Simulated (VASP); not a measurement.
Input file:

```
SYSTEM = Rb2S3
  ALGO = Fast
  EDIFF = 1E-7
  ENCUT = 520
  GGA = PE
  ISIF = 2
  ISMEAR = 0
  LASPH = .TRUE.
  LCHARG = .TRUE.
  LELF = .TRUE.
  LREAL = .FALSE.
  LVHAR = .TRUE.
  LWAVE = .FALSE.
  NBANDS = 47
  NELM = 100
  PREC = Accurate
  SIGMA = 0.1
```

Command:

```sh
cat potpaw_PBE.64/Rb_sv/POTCAR potpaw_PBE.64/S/POTCAR > POTCAR
mpirun -np 1 vasp_std > vasp.out
```

Below, planes, directions and counts refer to the conventional cell (a = 7.47 Å, b = 10.60 Å, c = 7.75 Å, α = 90.00°, β = 90.00°, γ = 90.00°).

Space group Cmc2₁; a structure from a database of computed crystals, not necessarily the ambient phase.

Theory: VASP, Kohn-Sham DFT of a periodic cell, PBE, VASP PAW PBE potentials, recommended.

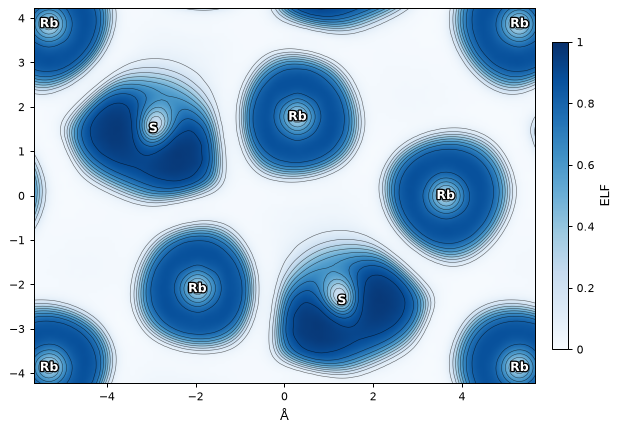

Rb2S3. Electron localisation function on the (100) plane of the conventional cell.

Core electrons are frozen (PAW), and the valence fields are smoothed inside the atomic spheres.

Q: Describe what can be read from this map.

A: The section cuts through Rb and S sites. Rb–S (3.26 Å): the ELF is about 0.05 at the midpoint: an ionic contact with no shared pair. Rb–S (3.33 Å): the ELF is about 0.05 at the midpoint (an ionic contact with no shared pair). Rb–S (3.74 Å): the ELF is about 0 at the midpoint; a largely ionic contact. The features right at Rb lie inside the PAW spheres, where the map follows smoothed inner orbitals and isn't to be read closely.

Q: Does the calculation make it a metal, or give it a gap?

A: It is gapped, with a Kohn–Sham gap of 1.4 eV on the k-point mesh, an upper bound to the gap of this method.

Timing: the PBE single point behind this (10 atoms in its input) took 6.8 min of wall time on one MPI rank of Intel Xeon Platinum 8175M (Skylake/Cascade Lake). The host was shared with other jobs, which can slow a run.
